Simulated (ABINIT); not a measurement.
# Geometry relaxation, with input and output: SiO₂ (part 1 of 4)

- system: SiO₂ (9 atoms in the cell)
- method: Kohn-Sham DFT of a periodic cell, PBEsol, JTH PAW PBE v2.0, no spin polarisation (ABINIT 10.8.3)

The structure derives from a Materials Project entry.

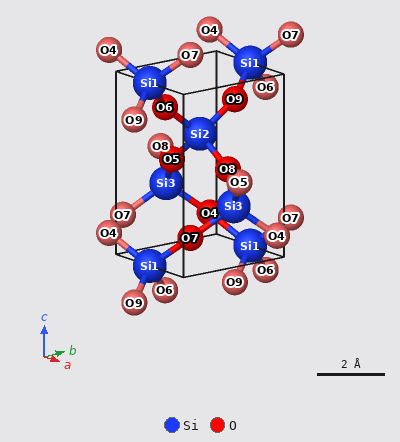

**Figure 1.** The input geometry (ball-and-stick view of the cell of the calculation, seen slightly off an axis; neighbours outside the cell are drawn fainter; atoms are numbered from 1 in the order of the input). An atom can appear more than once, as a periodic image. Near neighbours in the periodic cell (some may lie outside the picture): Si has 4 O at 1.61 Å; O has 2 Si at 1.61 Å.

Results in brief:

- outcome: converged
- space group (tolerance 0.01 Å): P6₄22 (181)
- electrons treated: 48
- free energy: −2965.9879 eV
- Fermi energy: 4.096 eV
- gap on the k-point mesh: 5.59 eV
- pressure: −0.01 GPa
- final volume: 123.45 Å³
- largest force (length of the vector) at the end: under 0.001 eV/Å
- final cell: a = 5.068 Å, b = 5.068 Å, c = 5.549 Å, α = 90.00°, β = 90.00°, γ = 120.00°
- hardware: 4 threads of Intel Xeon @ 2.50GHz (Skylake/Cascade Lake), 32 GiB of memory available, shared host
- wall time: 5 min (CPU time 20 min)
- peak memory: 0.72 GiB

Input:
```
# Pseudopotentials
pp_dirpath "./"
pseudos "Si.GGA_PBE-JTH.xml, O.GGA_PBE-JTH.xml"

# Structure
acell 3*1.0
rprim
     9.5630010593     0.0000000000     0.0000000000
    -4.7815005296     8.2818018537     0.0000000000
     0.0000000000     0.0000000000    10.4716401157
ntypat 2
znucl 14 8
natom 9
typat 1 1 1 2 2 2 2 2 2
xred
     0.5000000000     0.0000000000     0.0000000000
     0.5000000000     0.5000000000     0.6666666667
     0.0000000000     0.5000000000     0.3333333333
     0.2086053700     0.7913946300     0.1666666667
     0.2086053700     0.4172107400     0.5000000000
     0.4172107400     0.2086053700     0.8333333333
     0.7913946300     0.2086053700     0.1666666667
     0.7913946300     0.5827892600     0.5000000000
     0.5827892600     0.7913946300     0.8333333333
chkprim 0
chksymtnons 0
tolsym 1.0e-6

# Plane-wave basis
ecut 23.0
pawecutdg 45.0
pawxcdev 0
pawovlp -1

# k points
kptopt 1
ngkpt 5 5 4
nshiftk 1
shiftk 0.0 0.0 0.0

# Exchange and correlation
ixc -116133

# Bands and occupations
nband 30
occopt 3
tsmear 0.05 eV

# SCF cycle
nstep 100
tolvrs 1.0e-9

# Output
iomode 3
prtwf 0
prtden 0
prteig 0
prtebands 0
enunit 1

# Relaxation
ionmov 2
ntime 60
tolmxf 5.0e-5
optcell 2
dilatmx 1.08
ecutsm 0.5
```

Run as:
```bash
mpirun --bind-to none -np 4 abinit run.abi > log 2>&1
```

Log:
```
.Version 10.8.3 of ABINIT
 Symmetries : space group P6_4 2 2 (#181); Bravais hP (primitive hexag.)
================================================================================
 Values of the parameters that define the memory need of the present run
     intxc =       0    ionmov =       2      iscf =      17    lmnmax =       8
     lnmax =       4     mgfft =      50  mpssoang =       2    mqgrid =    3416
     natom =       9  nloc_mem =       2    nspden =       1   nspinor =       1
    nsppol =       1      nsym =      12    n1xccc =       1    ntypat =       2
    occopt =       3   xclevel =       2
       mpw =        5528          nfft =      115200          nkpt =          15
Pmy_natom=         3
 PAW method is used; the additional fine FFT grid is defined by:
   mgfftf=        72    nfftf =    294912
================================================================================
================================================================================

--------------------------------------------------------------------------------
------------- Echo of variables that govern the present computation ------------
--------------------------------------------------------------------------------
 -outvars: echo values of preprocessed input variables --------
            acell      1.0000000000E+00  1.0000000000E+00  1.0000000000E+00 Bohr
              amu      2.80855000E+01  1.59994000E+01
          chkprim           0
      chksymtnons           0
          dilatmx      1.08000000E+00
             ecut      2.30000000E+01 Hartree
           ecutsm      5.00000000E-01 Hartree
           enunit           1
           ionmov           2
              ixc     -116133
         kptrlatt        5    0    0      0    5    0      0    0    4
          kptrlen      4.18865605E+01
            natom           9
            nband          30
            ngfft          48      48      50
          ngfftdg          64      64      72
             nkpt          15
            nstep         100
             nsym          12
            ntime          60
           ntypat           2
           occopt           3
          optcell           2
        pawecutdg      4.50000000E+01 Hartree
          pawovlp     -1.0000000000E+00
         pawxcdev           0
           prtden           0
        prtebands           0
           prteig           0
            prtwf           0
            rprim      9.5630010593E+00  0.0000000000E+00  0.0000000000E+00
                      -4.7815005296E+00  8.2818018537E+00  0.0000000000E+00
                       0.0000000000E+00  0.0000000000E+00  1.0471640116E+01
          spgroup         181
           tolsym      1.00000000E-06
           tolvrs      1.00000000E-09
           tsmear      1.83746611E-03 Hartree
            typat      1  1  1  2  2  2  2  2  2
           useylm           1
           xangst      2.5302611125E+00  0.0000000000E+00 -1.0253563380E-16
                       1.2651305563E+00  2.1912704016E+00  3.6942355375E+00
                      -1.2651305562E+00  2.1912704016E+00  1.8471177687E+00
                      -9.4678294577E-01  3.4683192574E+00  9.2355888437E-01
                       1.1039095273E-11  1.8284430916E+00  2.7706766531E+00
                       1.5834781667E+00  9.1422154580E-01  4.6177944219E+00
                       3.4770440583E+00  9.1422154580E-01  9.2355888437E-01
                       2.5302611125E+00  2.5540977116E+00  2.7706766531E+00
                       9.4678294581E-01  3.4683192574E+00  4.6177944219E+00
            xcart      4.7815005296E+00  0.0000000000E+00 -1.9376426603E-16
                       2.3907502648E+00  4.1409009268E+00  6.9810934105E+00
                      -2.3907502648E+00  4.1409009268E+00  3.4905467052E+00
                      -1.7891604682E+00  6.5541735137E+00  1.7452733526E+00
                       2.0860866744E-11  3.4552566799E+00  5.2358200578E+00
                       2.9923400614E+00  1.7276283400E+00  8.7263667631E+00
                       6.5706609979E+00  1.7276283400E+00  1.7452733526E+00
                       4.7815005297E+00  4.8265451738E+00  5.2358200578E+00
                       1.7891604683E+00  6.5541735137E+00  8.7263667631E+00
             xred      5.0000000000E-01  0.0000000000E+00 -1.8503717077E-17
                       5.0000000000E-01  5.0000000000E-01  6.6666666667E-01
                       7.0234581235E-18  5.0000000000E-01  3.3333333333E-01
                       2.0860537000E-01  7.9139463000E-01  1.6666666667E-01
                       2.0860537000E-01  4.1721074000E-01  5.0000000000E-01
                       4.1721074000E-01  2.0860537000E-01  8.3333333333E-01
                       7.9139463000E-01  2.0860537000E-01  1.6666666667E-01
                       7.9139463000E-01  5.8278926000E-01  5.0000000000E-01
                       5.8278926000E-01  7.9139463000E-01  8.3333333333E-01
            znucl       14.00000    8.00000

================================================================================

 chkinp: Checking input parameters for consistency.

================================================================================
== DATASET  1 ==================================================================

--- !DatasetInfo
iteration_state: {dtset: 1, }
dimensions: {natom: 9, nkpt: 15, mband: 30, nsppol: 1, nspinor: 1, nspden: 1, mpw: 5528, }
cutoff_energies: {ecut:  23.0, pawecutdg:  45.0, }
electrons: {nelect:   4.80000000E+01, charge:   0.00000000E+00, occopt:   3.00000000E+00, tsmear:   1.83746611E-03, }
meta: {optdriver: 0, ionmov: 2, optcell: 2, iscf: 17, paral_kgb: 0, }
...

 Real(R)+Recip(G) space primitive vectors, cartesian coordinates (Bohr,Bohr^-1):
 R(1)=  9.5630011  0.0000000  0.0000000  G(1)=  0.1045697  0.0603733  0.0000000
 R(2)= -4.7815005  8.2818019  0.0000000  G(2)=  0.0000000  0.1207467  0.0000000
 R(3)=  0.0000000  0.0000000 10.4716401  G(3)=  0.0000000  0.0000000  0.0954960
 Unit cell volume ucvol=  8.2934217E+02 bohr^3
 Angles (23,13,12)=  9.00000000E+01  9.00000000E+01  1.20000000E+02 degrees

 Coarse grid specifications (used for wave-functions):

 getcut: wavevector=  0.0000  0.0000  0.0000  ngfft=  48  48  50
         ecut(hartree)=     26.827   => boxcut(ratio)=   2.04787

 Fine grid specifications (used for densities):

 getcut: wavevector=  0.0000  0.0000  0.0000  ngfft=  64  64  72
         ecut(hartree)=     52.488   => boxcut(ratio)=   2.05206

--- Pseudopotential description ------------------------------------------------
- pspini: atom type   1  psp file is ./Si.GGA_PBE-JTH.xml
 Pseudopotential format is: paw10
 basis_size (lnmax)=  4 (lmn_size=  8), orbitals=   0   0   1   1
 Spheres core radius: rc_sph= 1.90944987
 Shapefunction is BESSEL type: shapef(r,l)=aa(1,l)*jl(q(1,l)*r)+aa(2,l)*jl(q(2,l)*r)
 Radius for shape functions =  1.60149249
 Compensation charge density is not taken into account in XC energy/potential

- pspini: atom type   2  psp file is ./O.GGA_PBE-JTH.xml
 Pseudopotential format is: paw10
 basis_size (lnmax)=  4 (lmn_size=  8), orbitals=   0   0   1   1
 Spheres core radius: rc_sph= 1.41465230
 Shapefunction is SIN type: shapef(r)=[sin(pi*r/rshp)/(pi*r/rshp)]**2
 Radius for shape functions =  1.20231231
 Compensation charge density is not taken into account in XC energy/potential

   2.00391564E+03                                ecore*ucvol(ha*bohr**3)
--------------------------------------------------------------------------------

================================================================================

=== [ionmov= 2] Broyden-Fletcher-Goldfarb-Shanno method (forces)
================================================================================

--- Iteration: ( 1/60) Internal Cycle: (1/1)
--------------------------------------------------------------------------------

---SELF-CONSISTENT-FIELD CONVERGENCE--------------------------------------------

--- !BeginCycle
iteration_state: {dtset: 1, itime: 1, icycle: 1, }
solver: {iscf: 17, nstep: 100, nline: 4, wfoptalg: 10, }
tolerances: {tolvrs: 1.00E-09, }
...

     iter   Etot(hartree)      deltaE(h)  residm     nres2
 ETOT  1  -109.23957969446    -1.092E+02 4.478E-02 1.556E+02
 ETOT  2  -109.03763399554     2.019E-01 8.413E-03 5.051E+01
 ETOT  3  -108.99667595339     4.096E-02 3.296E-03 3.415E+00
 ETOT  4  -108.99692137033    -2.454E-04 1.023E-03 6.956E-02
 ETOT  5  -108.99765371808    -7.323E-04 7.120E-04 1.301E-02
 ETOT  6  -108.99789453896    -2.408E-04 9.457E-04 1.843E-03
 ETOT  7  -108.99795530273    -6.076E-05 3.859E-04 1.882E-04
 ETOT  8  -108.99796461747    -9.315E-06 3.059E-04 5.062E-05
 ETOT  9  -108.99796646478    -1.847E-06 2.240E-04 1.314E-06
 ETOT 10  -108.99796712883    -6.641E-07 1.933E-04 9.618E-07
 ETOT 11  -108.99796737087    -2.420E-07 1.610E-04 3.919E-07
 ETOT 12  -108.99796745981    -8.894E-08 1.185E-04 1.495E-07
 ETOT 13  -108.99796749439    -3.457E-08 8.939E-05 4.176E-09
 ETOT 14  -108.99796750807    -1.369E-08 6.042E-05 9.822E-09
 ETOT 15  -108.99796751350    -5.428E-09 4.318E-05 4.164E-10

 At SCF step   15       nres2   =  4.16E-10 < tolvrs=  1.00E-09 =>converged.

 Cartesian components of stress tensor (hartree/bohr^3)
  sigma(1 1)= -3.25929001E-05  sigma(3 2)=  0.00000000E+00
  sigma(2 2)= -3.25929000E-05  sigma(3 1)=  0.00000000E+00
  sigma(3 3)= -3.16346629E-05  sigma(2 1)= -1.73930641E-14

--- !ResultsGS
iteration_state: {dtset: 1, itime: 1, icycle: 1, }
comment   : Summary of ground state results
lattice_vectors:
- [  9.5630011,   0.0000000,   0.0000000, ]
- [ -4.7815005,   8.2818019,   0.0000000, ]
- [  0.0000000,   0.0000000,  10.4716401, ]
lattice_lengths: [   9.56300,    9.56300,   10.47164, ]
lattice_angles: [ 90.000,  90.000, 120.000, ] # degrees, (23, 13, 12)
lattice_volume:   8.2934217E+02
convergence: {deltae: -5.428E-09, res2:  4.164E-10, residm:  4.318E-05, diffor: null, }
etotal    :  -1.08997968E+02
entropy   :   0.00000000E+00
fermie    :   1.51791794E-01
cartesian_stress_tensor: # hartree/bohr^3
- [ -3.25929001E-05,  -1.73930641E-14,   0.00000000E+00, ]
- [ -1.73930641E-14,  -3.25929000E-05,   0.00000000E+00, ]
- [  0.00000000E+00,   0.00000000E+00,  -3.16346629E-05, ]
pressure_GPa:   9.4952E-01
xred      :
- [  5.0000E-01,   0.0000E+00,  -1.8504E-17, Si]
- [  5.0000E-01,   5.0000E-01,   6.6667E-01, Si]
- [  7.0235E-18,   5.0000E-01,   3.3333E-01, Si]
- [  2.0861E-01,   7.9139E-01,   1.6667E-01,  O]
- [  2.0861E-01,   4.1721E-01,   5.0000E-01,  O]
- [  4.1721E-01,   2.0861E-01,   8.3333E-01,  O]
- [  7.9139E-01,   2.0861E-01,   1.6667E-01,  O]
- [  7.9139E-01,   5.8279E-01,   5.0000E-01,  O]
- [  5.8279E-01,   7.9139E-01,   8.3333E-01,  O]
cartesian_forces: # hartree/bohr
- [  1.05588398E-28,   2.40933816E-20,  -5.71415364E-30, ]
- [  7.74314916E-29,   2.40933817E-20,  -5.71415364E-30, ]
- [ -2.11176795E-29,   2.40933816E-20,   4.57132291E-29, ]
- [ -1.02389380E-03,   5.91145360E-04,  -5.71415364E-30, ]
- [ -0.00000000E+00,  -1.18229072E-03,  -5.71415364E-30, ]
- [ -1.02389380E-03,  -5.91145360E-04,  -1.08568919E-28, ]
- [  1.02389380E-03,  -5.91145360E-04,  -5.71415364E-30, ]
- [ -0.00000000E+00,   1.18229072E-03,  -5.71415364E-30, ]
- [  1.02389380E-03,   5.91145360E-04,   9.71406119E-29, ]
force_length_stats: {min:   2.40933816E-20, max:   1.18229072E-03, mean:   7.88193814E-04, }
...

 Integrated electronic density in atomic spheres:
 ------------------------------------------------
 Atom  Sphere_radius  Integrated_density
    1        1.90945          2.00644249
    2        1.90945          2.00644249
    3        1.90945          2.00644249
    4        1.41465          4.72352451
    5        1.41465          4.72352451
    6        1.41465          4.72352451
    7        1.41465          4.72352451
    8        1.41465          4.72352451
    9        1.41465          4.72352451

---OUTPUT-----------------------------------------------------------------------

 Cartesian coordinates (xcart) [bohr]
  4.78150052965000E+00  0.00000000000000E+00 -1.93764266033976E-16
  2.39075026485000E+00  4.14090092685000E+00  6.98109341046667E+00
 -2.39075026480000E+00  4.14090092685000E+00  3.49054670523333E+00
 -1.78916046818193E+00  6.55417351374223E+00  1.74527335261667E+00
  2.08608667444141E-11  3.45525667991555E+00  5.23582005785000E+00
  2.99234006143893E+00  1.72762833995777E+00  8.72636676308333E+00
  6.57066099788193E+00  1.72762833995777E+00  1.74527335261667E+00
  4.78150052967914E+00  4.82654517378445E+00  5.23582005785000E+00
  1.78916046826107E+00  6.55417351374223E+00  8.72636676308333E+00
 Reduced coordinates (xred)
  5.00000000000000E-01  0.00000000000000E+00 -1.85037170770859E-17
  5.00000000000000E-01  5.00000000000000E-01  6.66666666666667E-01
  7.02345812351005E-18  5.00000000000000E-01  3.33333333333333E-01
  2.08605370000000E-01  7.91394630000000E-01  1.66666666666667E-01
  2.08605370000000E-01  4.17210740000000E-01  5.00000000000000E-01
  4.17210740000000E-01  2.08605370000000E-01  8.33333333333333E-01
  7.91394630000000E-01  2.08605370000000E-01  1.66666666666667E-01
  7.91394630000000E-01  5.82789260000000E-01  5.00000000000000E-01
  5.82789260000000E-01  7.91394630000000E-01  8.33333333333333E-01
 Cartesian forces (fcart) [Ha/bohr]; max,rms= 1.18229E-03 5.57337E-04 (free atoms)
  1.05588397661101E-28  2.40933816148531E-20 -5.71415364292645E-30
  7.74314916181405E-29  2.40933816636223E-20 -5.71415364292645E-30
 -2.11176795322201E-29  2.40933815904685E-20  4.57132291434116E-29
 -1.02389379839814E-03  5.91145360138026E-04 -5.71415364292645E-30
 -0.00000000000000E+00 -1.18229072026369E-03 -5.71415364292645E-30
 -1.02389379839814E-03 -5.91145360125663E-04 -1.08568919215603E-28
  1.02389379839814E-03 -5.91145360138026E-04 -5.71415364292645E-30
 -0.00000000000000E+00  1.18229072026369E-03 -5.71415364292645E-30
  1.02389379839814E-03  5.91145360125663E-04  9.71406119297497E-29
 Gradient of E wrt nuclear positions in reduced coordinates (gred)
 -1.00974195868290E-27 -1.99536612014921E-19  5.98365605145419E-29
 -7.40477436367456E-28 -1.99536612553450E-19  5.98365605145419E-29
  2.01948391736579E-28 -1.99536612418818E-19 -4.78692484116335E-28
  9.79149747869212E-03 -9.79149747869212E-03  5.98365605145419E-29
  0.00000000000000E+00  9.79149747869213E-03  5.98365605145419E-29
  9.79149747869213E-03 -1.71167592370168E-19  1.13689464977630E-27
 -9.79149747869212E-03  9.79149747869212E-03  5.98365605145419E-29
  0.00000000000000E+00 -9.79149747869213E-03  5.98365605145419E-29
 -9.79149747869212E-03 -6.65641127419037E-19 -1.01722152874721E-27
 Scale of Primitive Cell (acell) [bohr]
  1.00000000000000E+00  1.00000000000000E+00  1.00000000000000E+00
 Real space primitive translations (rprimd) [bohr]
  9.56300105930000E+00  0.00000000000000E+00  0.00000000000000E+00
 -4.78150052960000E+00  8.28180185370000E+00  0.00000000000000E+00
  0.00000000000000E+00  0.00000000000000E+00  1.04716401157000E+01
 Unitary Cell Volume (ucvol) [Bohr^3]=  8.29342167877732E+02
 Angles (23,13,12)= [degrees]
  9.00000000000000E+01  9.00000000000000E+01  1.19999999999954E+02
 Lengths [Bohr]
  9.56300105930000E+00  9.56300105921325E+00  1.04716401157000E+01
 Stress tensor in cartesian coordinates (strten) [Ha/bohr^3]
 -3.25929000570841E-05 -1.73930641479352E-14  0.00000000000000E+00
 -1.73930641479352E-14 -3.25929000074814E-05  0.00000000000000E+00
  0.00000000000000E+00  0.00000000000000E+00 -3.16346628842436E-05
 Total energy (etotal) [Ha]= -1.08997967513500E+02

--- Iteration: ( 2/60) Internal Cycle: (1/1)
--------------------------------------------------------------------------------

---SELF-CONSISTENT-FIELD CONVERGENCE--------------------------------------------

--- !BeginCycle
iteration_state: {dtset: 1, itime: 2, icycle: 1, }
solver: {iscf: 17, nstep: 100, nline: 4, wfoptalg: 10, }
tolerances: {tolvrs: 1.00E-09, }
...
```
